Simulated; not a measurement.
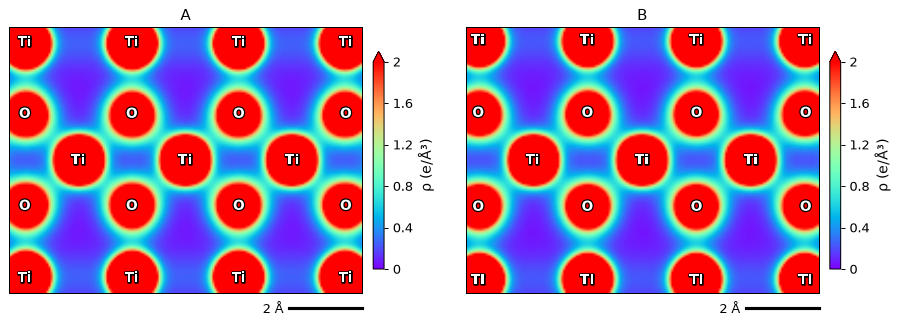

TiO$_{2}$. The valence pseudo-density of two cells that differ in size, on the (110) plane of each (indices in the axes of the calculation cell), at one length scale and on one colour scale; one has 10.2 and the other 10.9 Å³ an atom.

Level of theory: Kohn-Sham DFT of a periodic cell, BLYP, built-in PAW.

In a PAW calculation such maps are meaningful between the atoms, not at the nuclei.

Question: Which is the denser cell? Describe the effect of the change.

Answer: Panel A is the smaller cell, by 6 % in volume. From the larger cell to the smaller, the shortest Ti–O contact goes from 1.98 to 1.94 Å, and the density at its midpoint from 0.68 to 0.74 e/Å³; the pressure goes from 0.6 to 15 GPa; the Kohn–Sham gap goes from 1.8 eV to 1.9 eV.

Of two timed runs behind this (BLYP single point; inputs of 6 atoms), the shorter needed 4 s of wall time and the longer 4.2 s, on 2 threads of Arm Neoverse V1. The hosts were shared, and the program was a development build.
